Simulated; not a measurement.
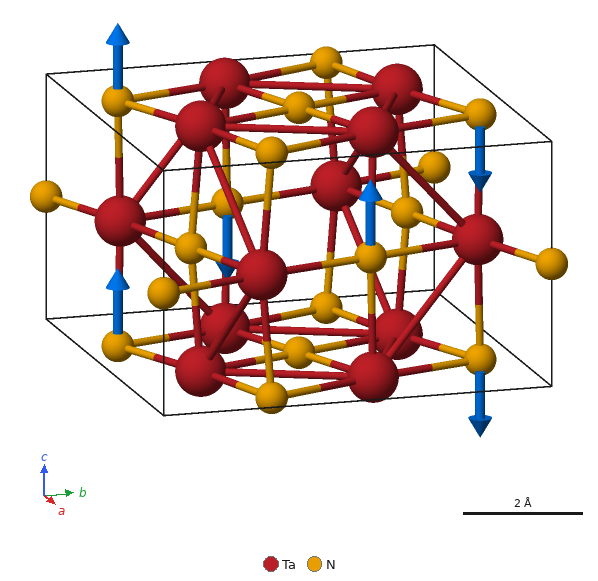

One vibrational mode of a crystal of Ta$_{4}$N$_{5}$ at the zone centre. The blue arrows are the displacements of the atoms (eigenvector over the root of the mass), of arbitrary overall length and sign. Style: ball-and-stick. Shown: the conventional cell (2 times the calculation's cell), slightly off an axis. Lengths and directions refer to the drawn axes.

All numbers below come from an electronic-structure code, DFT PBEsol, scalar-relativistic, plane waves, PAW.

Input
```yaml
crystal:
  lattice:
    - [-3.4125865017, 3.4125865017, 2.1281065096]
    - [3.4125865017, -3.4125865017, 2.1281065096]
    - [3.4125865017, 3.4125865017, -2.1281065096]
  atoms:
    - { symbol: Ta, position: [0.7845897455, 0.6048378001, 0.3894275457] }
    - { symbol: Ta, position: [0.3951621999, 0.7845897455, 0.1797519454] }
    - { symbol: Ta, position: [0.6048378001, 0.2154102545, 0.8202480546] }
    - { symbol: Ta, position: [0.2154102545, 0.3951621999, 0.6105724543] }
    - { symbol: "N", position: [0.5, 0.5, 0.0] }
    - { symbol: "N", position: [0.9080820589, 0.3061156909, 0.2141977498] }
    - { symbol: "N", position: [0.6938843091, 0.9080820589, 0.601966368] }
    - { symbol: "N", position: [0.3061156909, 0.0919179411, 0.398033632] }
    - { symbol: "N", position: [0.0919179411, 0.6938843091, 0.7858022502] }
basis:
  ecutwfc: 420
kpoints:
  mp_grid: { grid: [10, 10, 10] }
hamiltonian:
  xc: pbesol
scf:
  occupations: { method: fermi_dirac, width: 0.15 }
output:
  eigenvalues: true
phonons:
  method: dfpt
  eigenvectors: true
```

Run as
```bash
dft run input.yaml --threads 4 --pin off --max-ram 12288MiB --backend cpu --events-out ev --progress --plain --runs-dir out
```

The frequencies depend somewhat on the k-mesh and the smearing.

Q: Describe the mode and give its frequency.

A: This is the E_g mode (doubly degenerate; one member of the set is drawn) at 566 cm⁻¹, optical level 12 of 17, counted from below (close levels taken together), Raman-active by symmetry. The N (2b) atoms stay at rest; the Ta atoms hardly move; atoms of one kind move against one another, with no net shift of their sublattice; it stretches the N–Ta bonds (2.13 Å); the kinetic energy is shared as N 98 %, Ta 2 %.

Cost: the PBEsol phonon run behind this took 2.2 min of wall time on 4 threads of AMD EPYC 9R45 (Zen 5), with a peak memory of 4.1 GiB. The host was shared, so the time is rough. The program was a development build.
